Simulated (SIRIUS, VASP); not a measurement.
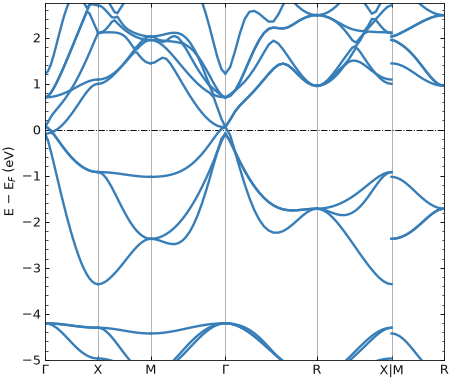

Band structure. Energies are counted from the Fermi level.

Q: Which of these calculations gave it?
A. zincblende SiC, space group F-43m, 2 atoms in the primitive cell (cubic a = 4.358 Å); PBEsol
B. cubic antiperovskite-type Ca3PbO, space group Pm-3m (No. 221), 5 atoms in the cell (cubic a = 4.847 Å); PBE
C. rutile-type CaCl2, space group P4_2/mnm (No. 136), 6 atoms in the cell (a = 6.405 Å, c = 4.184 Å (tetragonal axes)); PBE

A: B. A metal: bands cross the Fermi level along this path. At R the nearest levels lie 1.72 eV below and 0.95 eV above the Fermi level. A simple cubic lattice: the path Γ–X–M–Γ–R–X|M–R runs through the special points of its Brillouin zone.

Computed with VASP: PBE, VASP PAW PBE potentials, release 64 (Pb, Ca_pv, O), no spin polarisation, no spin-orbit coupling, 6×6×6 k mesh, 500 eV cutoff, Fermi-Dirac smearing of 0.05 eV.

Spin-orbit coupling is left out, which matters for Pb. The bands touch or lie closer than the smearing at an even electron count, and semilocal functionals can close small gaps, so the real material need not be a metal.
